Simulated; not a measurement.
# Calculations on ZnSe and related structures

### Relaxation

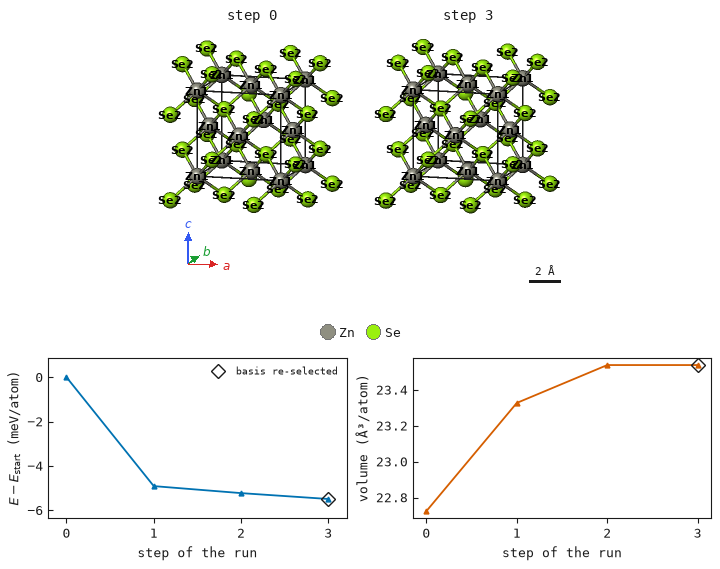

First and last geometry of a relaxation of a crystal of ZnSe (set up in F-43m), with the history of the run. Style: ball-and-stick. Shown: the conventional cell (4 times the calculation's cell), slightly off an axis. Lengths and directions refer to the drawn axes.

These are results of an electronic-structure code, DFT PBE, scalar-relativistic, plane waves, PAW, not measurements.

The input:
```yaml
crystal:
  lattice:
    - [0.0, 2.83244254, 2.83244254]
    - [2.83244254, 0.0, 2.83244254]
    - [2.83244254, 2.83244254, 0.0]
  atoms:
    - { symbol: Zn, position: [0.0, 0.0, 0.0] }
    - { symbol: Se, position: [0.25, 0.25, 0.25] }
basis:
  ecutwfc: 420
kpoints:
  mp_grid: { grid: [8, 8, 8] }
hamiltonian:
  xc: pbe
scf:
  occupations: { method: gaussian, width: 0.02 }
output:
  forces: true
  stress: true
  eigenvalues: true
relax:
  adjacent_minimum: "off"
  f_tol: 0.005
  max_steps: 80
  cell: { stress_tol: 0.05 }
```

Launched with:
```bash
dft run input.yaml --threads 4 --pin off --max-ram 8192MiB --backend cpu --events-out ev --progress --plain --runs-dir out
```

Did the run converge, and what did it change?

Answer. It converged. Over 2 accepted moves (3 points after the start) the energy falls by 5.5 meV per atom. All forces vanish by symmetry, so only the cell relaxes. Pressure: 2.20 GPa at the start and 0.03 GPa at the end. The SCF was repeated once at an unchanged geometry on a basis and grid sized afresh for the cell, which shifted the energy by 0.3 meV per atom at most. No atom moves by more than 0.005 Å relative to the cell. The volume changes by +3.6 %, with a = b = c 5.665 → 5.732 Å (+1.2 %). Some distances before and after: Zn1–Se2 2.453 → 2.482 Å. The space group stays F-43m (No. 216).

### Relaxation

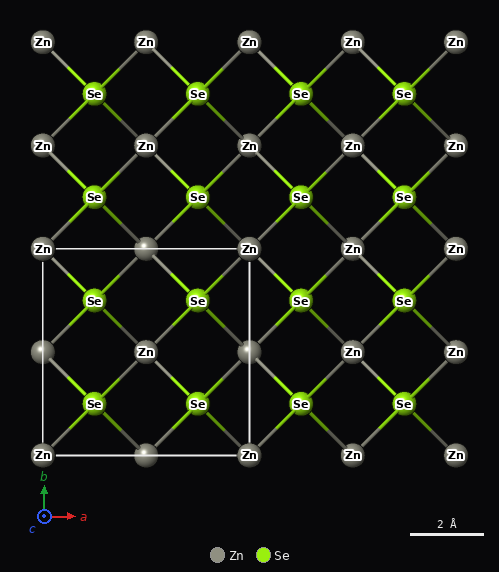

Crystalline ZnSe (set up in F-43m), before the relaxation. A ball-and-stick model of the conventional cell (4 times the calculation's cell), repeated 2 × 2 × 1 with one cell outlined, seen along the c axis. Lengths and directions refer to the drawn axes.

Level of theory: DFT PBEsol, scalar-relativistic, plane waves, PAW.

Input
```yaml
crystal:
  lattice:
    - [0.0, 2.83244254, 2.83244254]
    - [2.83244254, 0.0, 2.83244254]
    - [2.83244254, 2.83244254, 0.0]
  atoms:
    - { symbol: Zn, position: [0.0, 0.0, 0.0] }
    - { symbol: Se, position: [0.25, 0.25, 0.25] }
basis:
  ecutwfc: 420
kpoints:
  mp_grid: { grid: [8, 8, 8] }
hamiltonian:
  xc: pbesol
scf:
  occupations: { method: gaussian, width: 0.02 }
output:
  forces: true
  stress: true
  eigenvalues: true
  write_density: true
  write_potential: true
  elf: true
  volumetric_format: npy
relax:
  adjacent_minimum: "off"
  f_tol: 0.005
  max_steps: 80
  cell: { stress_tol: 0.05 }
```

Run as
```bash
dft run input.yaml --threads 4 --pin off --max-ram 10240MiB --backend cpu --events-out ev --progress --plain --runs-dir out
```

**Where does the relaxation end?**

No atom moves by more than 0.005 Å relative to the cell. Cell: a = b = c 5.665 → 5.633 Å (−0.6 %). Volume −1.7 %. Some distances before and after: Zn1–Se2 2.453 → 2.439 Å. The space group stays F-43m (No. 216). The energy falls by 1.2 meV per atom in 2 accepted moves (3 points after the start). All forces vanish by symmetry, so only the cell relaxes. The pressure goes from −1.05 to 0.01 GPa. At 1 point the geometry stayed and the basis and grid were re-selected for the new cell (energy shift of 0.1 meV per atom at most each time).

### Path

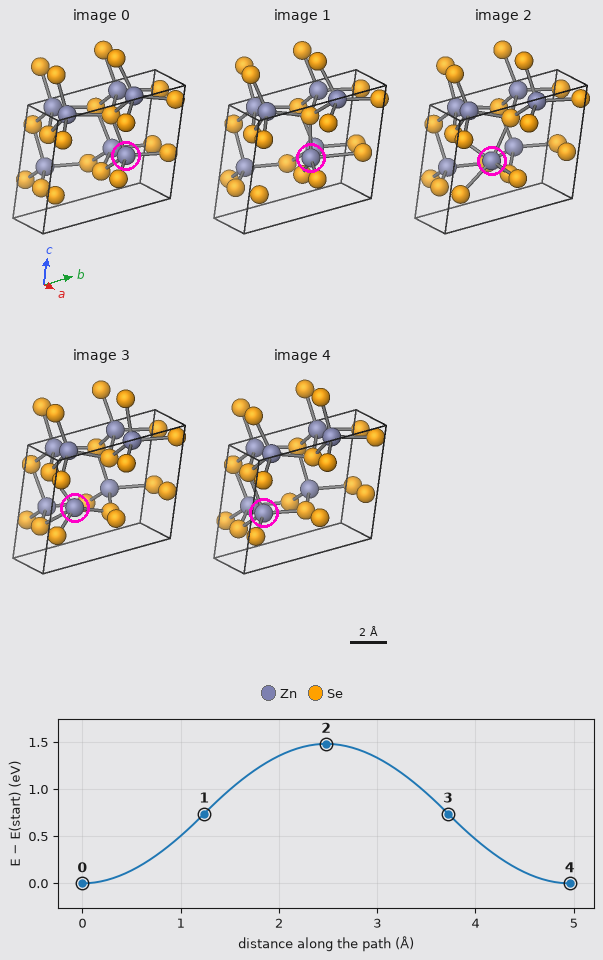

A nudged-elastic-band calculation for a defect cell of composition Zn₇Se₈ (cell charge −2) (15 atoms in the cell). Images are numbered from 0 (start) to 4 (end). Style: ball-and-stick. Shown: the reduced simulation cell (origin moved), slightly off an axis. The moving atom is ringed, with any periodic copies. Lengths and directions refer to the drawn axes. Bonds to atoms that aren't drawn are left out.

The calculation used an electronic-structure code, DFT PBEsol, scalar-relativistic, plane waves, PAW. Settings: plane-wave cutoff 420 eV; k-point mesh 2 × 2 × 2; Gaussian smearing 0.02 eV; 3 movable images; climbing image.

Read off the barrier and say what moves.

Answer. A Zn atom travels furthest, 3.98 Å from end to end, along −b, on a path that bends up to 0.66 Å away from the straight line. At the highest image its nearest neighbour (Se) is 2.39 Å away, against 2.41 Å at the start, and the surrounding atoms stand up to 0.56 Å off the mean of their end positions. The two ends have the same energy, and the highest point, image 2, lies 1.48 eV above the start. The band is converged.

Limits of the set-up: the periodic images lie only 8.0 Å apart, so the values are limited by the cell's size; the cell is charged, on a uniform background, and energies carry no finite-size correction.

Wall-clock times: PBEsol cell relaxation (2 atoms), 2.9 s on 4 threads of Arm Neoverse V2; PBE cell relaxation (2 atoms), 3.2 s on 4 threads of Arm Neoverse V1; PBEsol path search (15 atoms), 4.5 min on 4 threads of Arm Neoverse V2. The times give a sense of scale, and aren't a controlled comparison. The hosts were shared with other jobs. The program was a development build.
